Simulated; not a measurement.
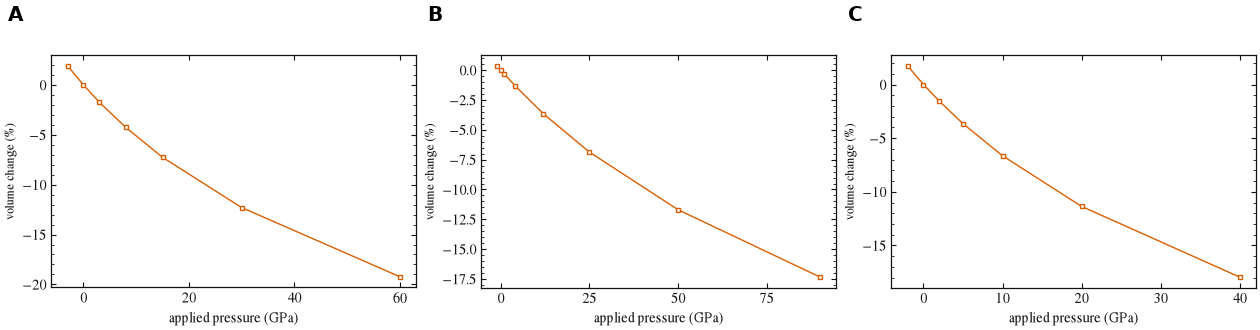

Each panel shows the volume change against applied pressure for one of these solids: Cu, I4/mmm (No. 139), 11.4 Å³/atom; Rh, P6_3/mmc (No. 194), 13.6 Å³/atom; SbPd, P6_3/mmc (No. 194), 20.2 Å³/atom.

Computed with an electronic-structure code: volume, enthalpy and cell of a crystal along a series of hydrostatic pressures at zero temperature, keeping its symmetry; changes are against the given cell; the k mesh follows the cell and the gap; plane waves with PAW datasets, Γ-centred k mesh; energies extrapolated to zero smearing. Level: PBEsol, no spin polarisation.

Q: Which panel belongs to which solid?

A: A is Cu (volume change from −19.22 % to 1.91 %); B is Rh (volume change from −17.34 % to 0.35 %); C is SbPd (volume change from −17.95 % to 1.73 %).

For Cu, limits of the calculation: far from the equilibrium volume.

For Rh, limits of the calculation: far from the equilibrium volume.

Timing: 22 timed runs behind this took 9.2 to 92 s of wall time each (median 32 s), on one thread of various AMD EPYC, Arm Neoverse and Intel Xeon processors. The hosts were shared, and the program was a development build.
